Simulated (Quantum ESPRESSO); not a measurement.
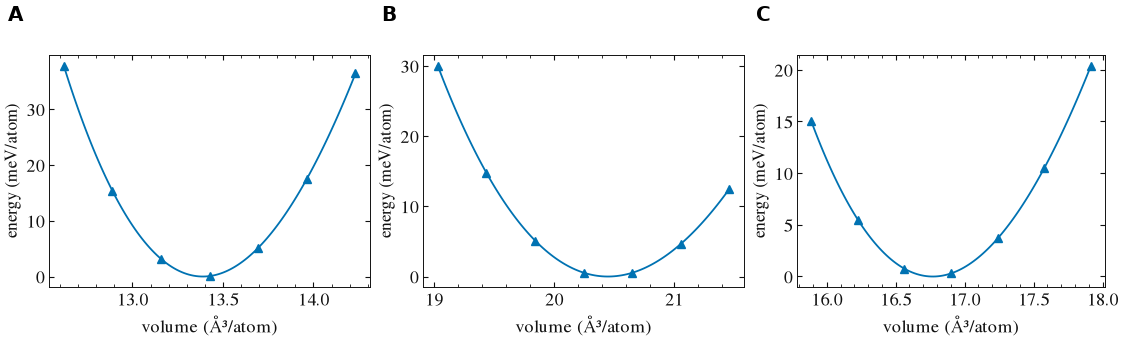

Each panel shows the energy against volume for one of these solids: AlIr, Pm-3m (No. 221); AlP, F-43m (No. 216); SrO, Fm-3m (No. 225).

Calculation (Quantum ESPRESSO 7.5): plane-wave DFT, no spin polarisation; energies at scaled volumes of the given cell, shape and fractions fixed, counted from the fit's minimum, third-order Birch-Murnaghan fit. Level: PBEsol.

Match the panels to the solids.

A is AlIr (energy from 0.08 meV/atom to 37.73 meV/atom, V0 13.39 Å³/atom, B0 246 GPa); B is AlP (energy from 0.54 meV/atom to 29.98 meV/atom, V0 20.45 Å³/atom, B0 86.7 GPa); C is SrO (energy from 0.30 meV/atom to 20.37 meV/atom, V0 16.77 Å³/atom, B0 94.1 GPa).

For AlIr, limits of the calculation: potentials made for another functional.

Run times: 3 timed runs behind this (PBEsol equation of state; inputs of 2 atoms) took 25 s to 3.3 min of wall time each, on one thread of Arm Neoverse V1 or Arm Neoverse V2. The hosts were shared with other jobs, which can slow a run.
